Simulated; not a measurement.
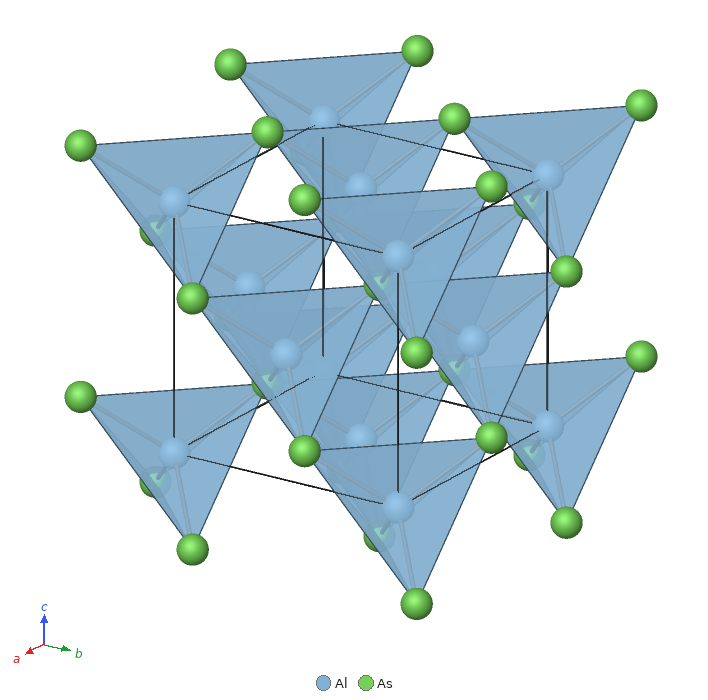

Crystal structure, polyhedral style, seen from a general direction. The wireframe shows the conventional unit cell. Some atoms of the next cells are drawn as well.

AlAs, space group F-43m (No. 216), a = 5.73 Å, b = 5.73 Å, c = 5.73 Å, α = 90.00°, β = 90.00°, γ = 90.00°.

Electronic-structure method: DFT PBE, spin-orbit coupling, plane waves, PAW. Parameters: wavefunction cutoff 420 eV, k-points about 0.24 Å⁻¹ apart, Gaussian smearing of 0.02 eV, no moments seeded, so the run stays non-magnetic, spinor wavefunctions.

### Metal or not?

A semiconductor at this level, with a gap of 1.41 eV on the k-mesh (the true edges may lie between mesh points, so the gap can be somewhat smaller).

The structure comes from a structure as deposited in the Crystallography Open Database. Earlier steps of the study may have refined or changed the cell and positions. The program was used for an electronic-structure calculation on it.

The run behind this (2 atoms in its input, 2 SCF iterations) took 11 s of wall time on one thread of Intel Xeon Platinum 8259CL (Skylake/Cascade Lake), with a peak memory of 0.44 GiB. The host was shared, so the time is rough. The program was a development build.
